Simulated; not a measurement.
# What a change does: band-structure calculation on InP

System: InP (2 atoms in the cell).
Method of the first run: DFT, PBE with spin-orbit coupling, plane waves, PAW.

The structure derives from an entry of the Crystallography Open Database. The geometry comes from this level: r2SCAN. Text and figures count atoms from 1; the logs count them from 0 in places.

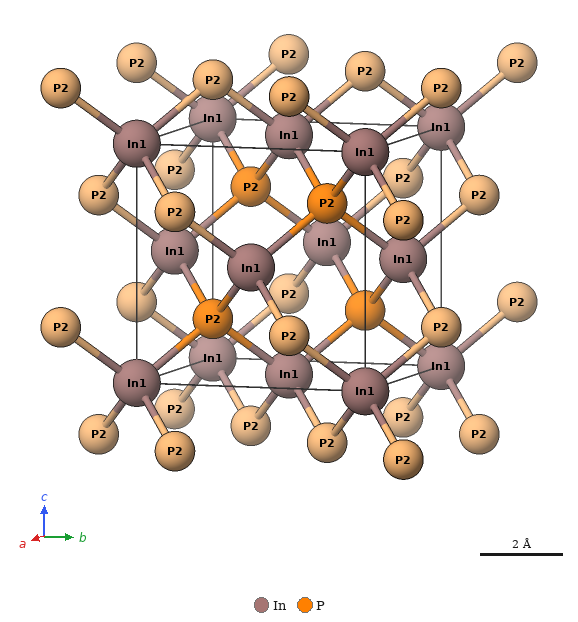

Figure 1. The input geometry (ball-and-stick view of the cell 4 times as large as that of the calculation, set on its symmetry axes, seen slightly off an axis; neighbours outside the cell are drawn fainter; atoms are numbered from 1 in the order of the input).

Input, the first run:
```yaml
crystal:
  lattice:
    - [0.0, 2.9538132889, 2.9538132889]
    - [2.9538132889, 0.0, 2.9538132889]
    - [2.9538132889, 2.9538132889, 0.0]
  atoms:
    - { symbol: In, position: [0.0, 0.0, 0.0] }
    - { symbol: P, position: [0.25, 0.25, 0.25] }
kpoints:
  mp_grid: { grid: [8, 8, 8] }
  band_path:
    path:
      - [0.0, 0.0, 0.0]
      - [-0.5, -0.5, 0.0]
      - [-0.375, -0.375, 0.25]
      - [-0.375, 0.0, 0.375]
      - [0.0, 0.0, 0.5]
      - [-0.5, -0.25, 0.25]
    npoints: 1
hamiltonian:
  xc: pbe
scf:
  occupations: { method: fermi_dirac, width: 0.02 }
  n_extra_bands: 8
magnetization:
  noncollinear: true
  spin_orbit: true
output:
  forces: true
  stress: true
  eigenvalues: true
```

Launched with:
```bash
dft run input.yaml --threads 2 --pin off --max-ram 4608MiB --backend cpu --events-out ev --progress --plain --runs-dir out
```

Hardware: 2 threads of Arm Neoverse V1, 24 GiB of memory available, shared host.

Output, shortened to warnings, some set-up lines, iterations and results (the first run):
```
Basis set: ecut = 420 eV, 965 PW (Γ), exchange–correlation on 60×60×60 points (8 copies of the dense FFT grid, shifted against one another)
Symmetry: 24 space group operations + 24 with time reversal
k-points: 29 of 512 (time reversal used)
Initial density: superposition of atomic densities (chi_scale 0.1, normalization cell, long waves kept (reshape's long-wave potential 0.00 eV rms))
[...]
SCF iter   1: F=—  HF=-6356.141397 eV  |F-HF|=—  |Δ(HF+E_count)|=         —  Δρ=3.41e-2  dr2=8.57e-1  dr2_m=0.00e0 (ungated)  ethr=3.10e-3  |M|=0.00e0 ∫|m|=0.00e0 μB  …
SCF iter   2: F=—  HF=-6355.946149 eV  |F-HF|=—  |Δ(HF+E_count)|=   1.95e-1  Δρ=2.04e-2  dr2=1.87e-1  dr2_m=0.00e0 (ungated)  ethr=3.10e-3  |M|=0.00e0 ∫|m|=0.00e0 μB  …
SCF iter   3: F=—  HF=-6355.924274 eV  |F-HF|=—  |Δ(HF+E_count)|=   2.19e-2  Δρ=7.77e-3  dr2=1.95e-2  dr2_m=0.00e0 (ungated)  ethr=1.04e-3  |M|=0.00e0 ∫|m|=0.00e0 μB  …
SCF iter   4: F=—  HF=-6355.925442 eV  |F-HF|=—  |Δ(HF+E_count)|=   1.17e-3  Δρ=6.39e-4  dr2=9.92e-5  dr2_m=0.00e0 (ungated)  ethr=1.09e-4  |M|=0.00e0 ∫|m|=0.00e0 μB  …
SCF iter   5: F=—  HF=-6355.925528 eV  |F-HF|=—  |Δ(HF+E_count)|=   8.53e-5  Δρ=1.91e-4  dr2=9.21e-6  dr2_m=0.00e0 (ungated)  ethr=5.51e-7  |M|=0.00e0 ∫|m|=0.00e0 μB  …
SCF iter   6: F=—  HF=-6355.925537 eV  |F-HF|=—  |Δ(HF+E_count)|=   9.00e-6  Δρ=1.66e-5  dr2=2.52e-7  dr2_m=0.00e0 (ungated)  ethr=5.11e-8  |M|=0.00e0 ∫|m|=0.00e0 μB  …
SCF iter   7: F=-6355.925537 eV  HF=-6355.925537 eV  |F-HF|=5.05e-9  |Δ(HF+E_count)|=   1.28e-7  Δρ=2.70e-6  dr2=2.92e-9  dr2_m=0.00e0 (ungated)  ethr=5.56e-10  |M|=0.00e0 …
SCF 1 converged in 7 iterations: F = -6355.925537 eV  dr2 = 2.92e-9
NSCF: frozen V_eff on 6 k-points
SCF converged after 7 iterations
Magnetization: |M| = 0.0000 μB,  M = (+0.0000, +0.0000, +0.0000) μB
Absolute magnetization: 0.0000 μB (∫|m|)
  site 0: m = (+0.0000, +0.0000, +0.0000) μB, |m| = 0.0000 μB  (R = 1.06 Å)
  site 1: m = (+0.0000, +0.0000, +0.0000) μB, |m| = 0.0000 μB  (R = 1.06 Å)
Free energy (F): -6355.925537 eV
Harris-Foulkes:  -6355.925537 eV  (|F-HF|=5.05e-9)
Internal energy: -6355.925537 eV  (E = F + TS)
E sigma→0 (E₀):  -6355.925537 eV
Fermi energy:    7.012790 eV
--- Per-component energies (eV) ---
  E_band       = -56.391699
  E_kinetic    = 313.072746
  E_local      = -1412.316811  (includes V_loc(G=0)·N_el)
  E_nonlocal   = 401.436506
  E_hartree    = 556.697492
  E_xc         = -276.437224
  E_vxc        = -159.585092  (∫ρ·V_xc dr)
  E_paw        = -4727.304560  (= ΣΔE_a)
  E_vpaw       = -312.394853  (= ΣTr[D̂ρ^β])
  E_aug_tail   = 0.000029  (compensation charges beyond the density's cutoff)
  E_ewald      = -1211.073715
  E_smearing   = -0.000000  (= −TS)
  E_closure    = 0.000000  (closes the sum)
  Σ components = -6355.925537   (vs F -6355.925537, Δ=0.00e0)
--- Forces (eV/Å), atoms counted from 1 ---
  atom   1  In     0.00000000    -0.00000000     0.00000000
  atom   2  P     -0.00000000     0.00000000    -0.00000000
  max |Σ_I F_I| component: 2.78e-17 eV/Å
--- Stress (GPa, compression-positive) ---
        1.579110       0.000000      -0.000000
        0.000000       1.579110       0.000000
       -0.000000       0.000000       1.579110
  P = ⅓ Tr σ = 1.5791 GPa (15.791 kbar)
```

For the second run the input was changed thus:
```diff
-  mp_grid: { grid: [8, 8, 8] }
+  mp_grid: { grid: [4, 4, 4] }
-  xc: pbe
+  xc: hse06
-  forces: true
-  stress: true
```

Predict how the results change.

The total energies belong to different methods, so their difference says nothing on which is more stable or more accurate. The gap on the mesh goes from 0.56 to 1.36 eV. The functional changes from PBE to HSE06. The SCF takes 16 iterations against 7. The irreducible k-points go from 29 to 8. On the same kind of shared host the second run took about 14 times as long.

Output, shortened to warnings, some set-up lines, iterations and results (the second run):
```
Basis set: ecut = 420 eV, 965 PW (Γ)
Symmetry: 24 space group operations + 24 with time reversal
k-points: 8 of 64 (time reversal used)
Initial density: superposition of atomic densities (chi_scale 0.1, normalization cell, long waves kept (reshape's long-wave potential 0.00 eV rms))
[...]
SCF iter   1: F=—  HF=-6356.030757 eV  |F-HF|=—  |Δ(HF+E_count)|=         —  Δρ=3.53e-2  dr2=9.27e-1  dr2_m=0.00e0 (ungated)  ethr=1.00e-1  |M|=0.00e0 ∫|m|=0.00e0 μB  …
SCF iter   2: F=—  HF=-6355.832938 eV  |F-HF|=—  |Δ(HF+E_count)|=   1.98e-1  Δρ=2.20e-2  dr2=2.23e-1  dr2_m=0.00e0 (ungated)  ethr=5.15e-3  |M|=0.00e0 ∫|m|=0.00e0 μB  …
SCF iter   3: F=—  HF=-6355.816877 eV  |F-HF|=—  |Δ(HF+E_count)|=   1.61e-2  Δρ=7.50e-3  dr2=1.89e-2  dr2_m=0.00e0 (ungated)  ethr=1.03e-4  |M|=0.00e0 ∫|m|=0.00e0 μB  …
SCF iter   4: F=—  HF=-6355.817817 eV  |F-HF|=—  |Δ(HF+E_count)|=   9.41e-4  Δρ=1.70e-3  dr2=1.18e-3  dr2_m=0.00e0 (ungated)  ethr=1.03e-4  |M|=0.00e0 ∫|m|=0.00e0 μB  …
SCF iter   5: F=—  HF=-6355.817883 eV  |F-HF|=—  |Δ(HF+E_count)|=   6.56e-5  Δρ=3.87e-4  dr2=8.04e-5  dr2_m=0.00e0 (ungated)  ethr=6.55e-6  |M|=0.00e0 ∫|m|=0.00e0 μB  …
[... 9 lines ...]
SCF iter   7: F=-6356.453896 eV  HF=-6356.453896 eV  |F-HF|=4.37e-7  |Δ(HF+E_count)|=   6.73e-6  Δρ=2.54e-5  dr2=1.97e-6  dr2_m=0.00e0 (ungated)  ethr=5.84e-8  |M|=0.00e0 …
SCF 2 stopped early in 7 iterations: F = -6356.453896 eV  dr2 = 1.97e-6
SCF iter   1: F=—  HF=-6356.453784 eV  |F-HF|=—  |Δ(HF+E_count)|=         —  Δρ=2.95e-5  dr2=4.55e-7  dr2_m=0.00e0 (ungated)  ethr=2.36e-7  |M|=0.00e0 ∫|m|=0.00e0 μB  …
SCF iter   2: F=-6356.453784 eV  HF=-6356.453784 eV  |F-HF|=4.05e-9  |Δ(HF+E_count)|=   2.17e-8  Δρ=7.37e-6  dr2=3.30e-8  dr2_m=0.00e0 (ungated)  ethr=7.62e-11  |M|=0.00e0 …
SCF 3 converged in 2 iterations: F = -6356.453784 eV  dr2 = 3.30e-8
hybrid outer 2: dexx = +8.479e-8 eV, tail = 8.03e-8 eV, Δε = 2.09e-3 eV (about 3.00e-4 eV left of the loop's levels)
NSCF: frozen V_eff on 6 k-points
hybrid SCF converged: 2 outer / 9 inner (+7 warm-up), last move |dexx| = 8.48e-8 eV, tail = 8.03e-8 eV
Magnetization: |M| = 0.0000 μB,  M = (+0.0000, +0.0000, +0.0000) μB
Absolute magnetization: 0.0000 μB (∫|m|)
  site 0: m = (+0.0000, +0.0000, +0.0000) μB, |m| = 0.0000 μB  (R = 1.06 Å)
  site 1: m = (+0.0000, +0.0000, +0.0000) μB, |m| = 0.0000 μB  (R = 1.06 Å)
Free energy (F): -6356.453784 eV
Frozen-core exchange: fock
Harris-Foulkes:  -6356.453784 eV  (|F-HF|=4.05e-9)
Internal energy: -6356.453784 eV  (E = F + TS)
E sigma→0 (E₀):  -6356.453784 eV
Fermi energy:    7.021280 eV
--- Per-component energies (eV) ---
  E_band       = -84.504447
  E_kinetic    = 313.437058
  E_local      = -1413.579600  (includes V_loc(G=0)·N_el)
  E_nonlocal   = 401.183131
  E_hartree    = 558.765139
  E_xc         = -220.615292
  E_vxc        = -128.130912  (∫ρ·V_xc dr)
  E_exx        = -40.443580  (= α·E_x^exact, valence–valence)
  E_paw        = -4744.565992  (= ΣΔE_a)
  E_vpaw       = -294.056743  (= ΣTr[D̂ρ^β])
  E_aug_tail   = 0.000030  (compensation charges beyond the density's cutoff)
  E_ewald      = -1211.073715
  E_core_change = 0.439037  (= ΣΔE_core)
  E_smearing   = -0.000000  (= −TS)
  E_closure    = -0.000000  (closes the sum)
  Σ components = -6356.453784   (vs F -6356.453784, Δ=-9.09e-13)
```

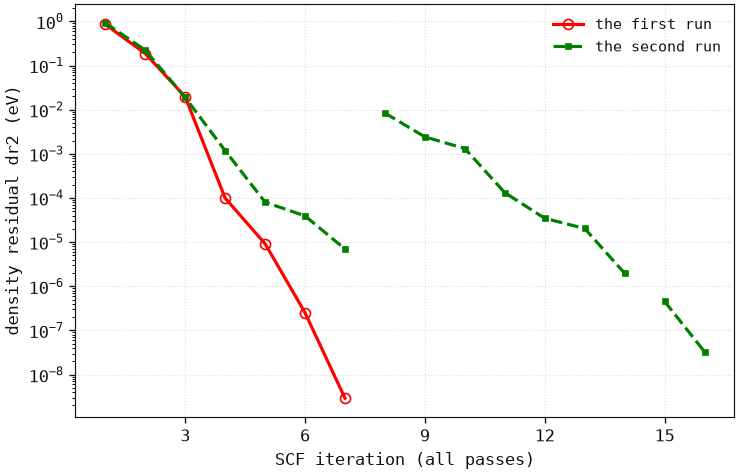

Figure 2. Convergence of the two runs: density residual dr2 against the SCF iteration. A break in a curve parts two SCF passes. The first run takes 7 iterations in all, and the second run takes 16.

The two runs side by side:

```tsv
quantity	the first run	the second run
outcome	converged	converged
free energy per atom (eV)	−3177.9628	−3178.2269
gap on the mesh (eV)	0.56	1.36
net moment of the cell (μB)	0.00	0.00
absolute moment of the cell (μB)	0.00	0.00
pressure (GPa)	1.58	–
largest force (eV/Å)	0.000	–
SCF iterations	7	16
irreducible k-points	29	8
plane waves at Γ	965	965
wall time (shared host)	7 s	96 s
```
